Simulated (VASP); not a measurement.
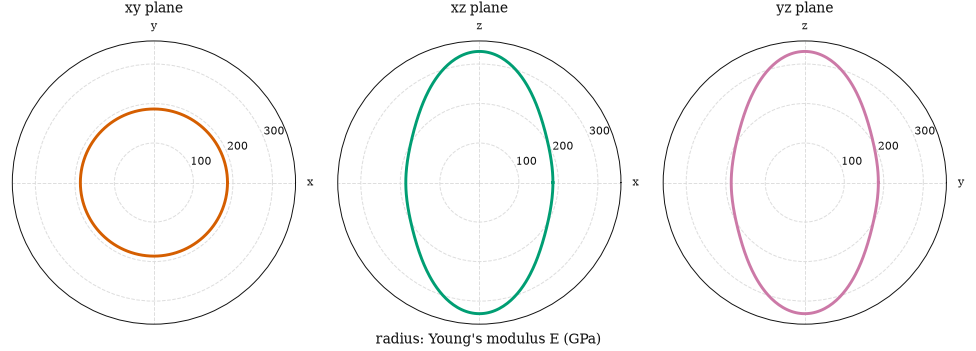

Plotted: Young's modulus as a function of direction in the xy, xz and yz planes.

Calculation (VASP 6.6.1): plane-wave DFT, no spin polarisation; elastic constants in Voigt order on the axes of the given cell. Level: LDA.

Question: For which of these solids was it computed?
A. CdS, P6_3mc (No. 186), 24.0 Å³/atom
B. TaC, Fm-3m (No. 225), 10.8 Å³/atom
C. Si, P6/mmm (No. 191), 14.5 Å³/atom

Answer: C, Si: E along x, y, z: 186, 186, 332 GPa. The others give: TaC, E along x, y, z: 766, 766, 766 GPa; CdS, E along x, y, z: 52.4, 52.4, 70.9 GPa.

Time and hardware: 3 timed runs behind this (LDA elastic-constant) took 49 s to 16 min of wall time each, on one MPI rank of various AMD EPYC and Intel Xeon processors. The hosts were shared, so the times are rough.
